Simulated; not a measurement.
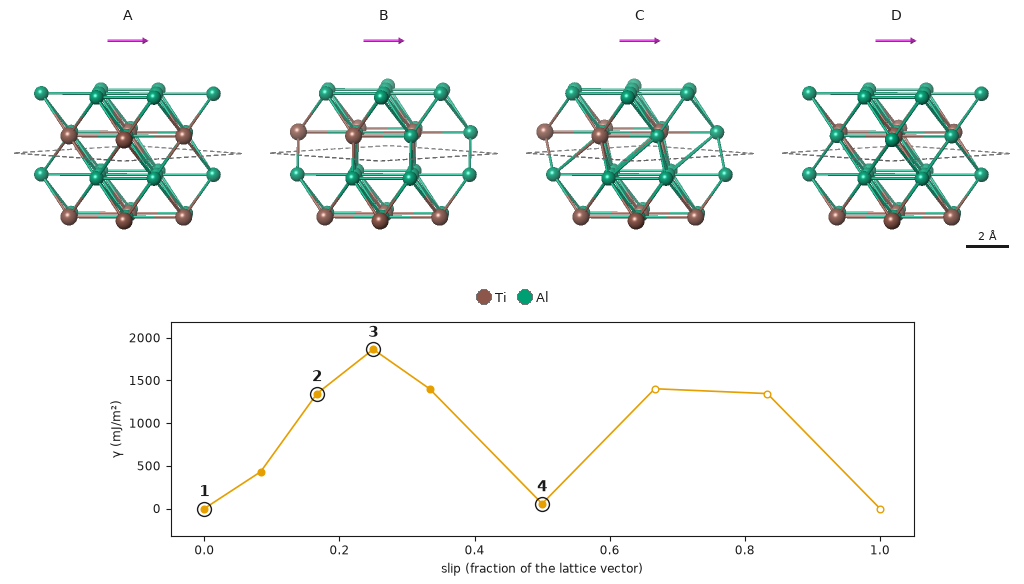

A scan of solid TiAl3 (Pm-3m): the crystal above a cut along the (1 0 0) plane of the conventional cell (between a plane of Al below and one of Al/Ti above, 1.97 Å apart) is slid rigidly by fractions of an in-plane lattice vector 5.58 Å long (a generalised stacking fault). One cut stands in each cell, which starts 11.8 Å high; nothing is relaxed, and the dashed outline marks the cut, the arrow on top the direction of slip. The frames are shuffled; the numbered points of the plot belong to them. Hollow markers are points alike by symmetry, not computed again. The picture is a ball-and-stick view of the layers on both sides of the cut, seen from the side, nearly along the cut plane.

Computed with DFT PBEsol, scalar-relativistic, plane waves, PAW. (plane-wave cutoff 420 eV; k-point mesh 12 × 12 × 4; occupations gaussian; smearing width 0.15 eV; no spin polarisation). Energies (free energies at the smearing named) are counted from the relaxed crystal.

Match the frames to the points.

Answer. Point 1 is frame A (the slip 0.00, 0 mJ/m²); 2 is frame C (the slip 0.167, 1347 mJ/m²); 3 is frame B (the slip 0.25, 1865 mJ/m²); 4 is frame D (the slip 0.50, 57 mJ/m²). The curve starts and ends at zero, since a full lattice vector restores the crystal. Its highest computed point is 1865 mJ/m² at slip 0.25. The points are too sparse to place its extrema closely. Relaxation across the fault would lower the values.

Cost: 6 of the runs behind this (PBEsol single point; inputs of 12 atoms) needed 29 to 69 s of wall time each (median 67 s), on 2 threads of Arm Neoverse V2. Launch command: `dft run input.yaml --threads 2 --pin off --max-ram 5120MiB --backend cpu --events-out ev --progress --plain --runs-dir out`. The hosts were shared, and the program was a development build.
